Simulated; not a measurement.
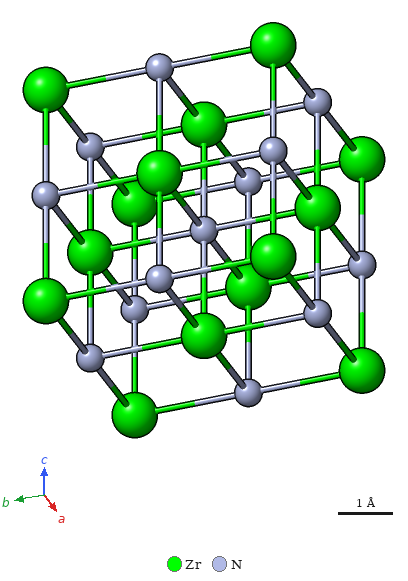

Normal modes of solid ZrN, at the zone centre. The picture is a ball-and-stick view of the conventional cell (4 times the calculation's cell), seen from a free direction. Lengths and directions refer to the drawn axes.

Level of theory: DFT PBE, scalar-relativistic, plane waves, PAW.

Input file:
```yaml
crystal:
  lattice:
    - [0.0, 2.2978868675, 2.2978868675]
    - [2.2978868675, 0.0, 2.2978868675]
    - [2.2978868675, 2.2978868675, 0.0]
  atoms:
    - { symbol: Zr, position: [0.0, 0.0, 0.0] }
    - { symbol: "N", position: [0.5, 0.5, 0.5] }
basis:
  ecutwfc: 420
kpoints:
  mp_grid: { grid: [20, 20, 20] }
hamiltonian:
  xc: pbe
scf:
  occupations: { method: fermi_dirac, width: 0.15 }
output:
  eigenvalues: true
phonons:
  method: dfpt
  eigenvectors: true
```

Run as
```bash
dft run input.yaml --threads 1 --pin off --max-ram 2560MiB --backend cpu --events-out ev --progress --plain --runs-dir out
```

The frequencies depend somewhat on the k-mesh and the smearing.

Question: List the optical modes.

Answer: The calculation's cell holds 2 atoms, so there are 3 optical modes, in 1 level. The optical modes span T₁u. No level is unstable.

```csv
level,symmetry,frequency (cm⁻¹),activity
1,T₁u,474,infrared-active
```

In this calculation the crystal has no gap, so free carriers would screen its infrared response.

The modes drawn as arrows (one member of each degenerate set):

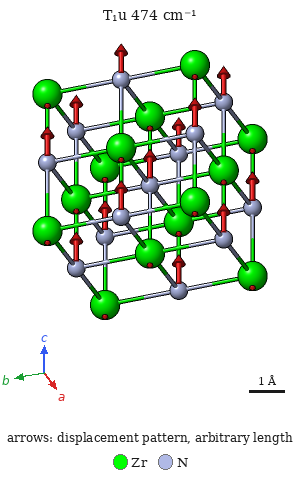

Run time: the PBE phonon run behind this needed 73 s of wall time on one thread of AMD EPYC 7R43 (Zen 3), with a peak memory of 0.97 GiB. The host was shared with other jobs. The program was a development build.
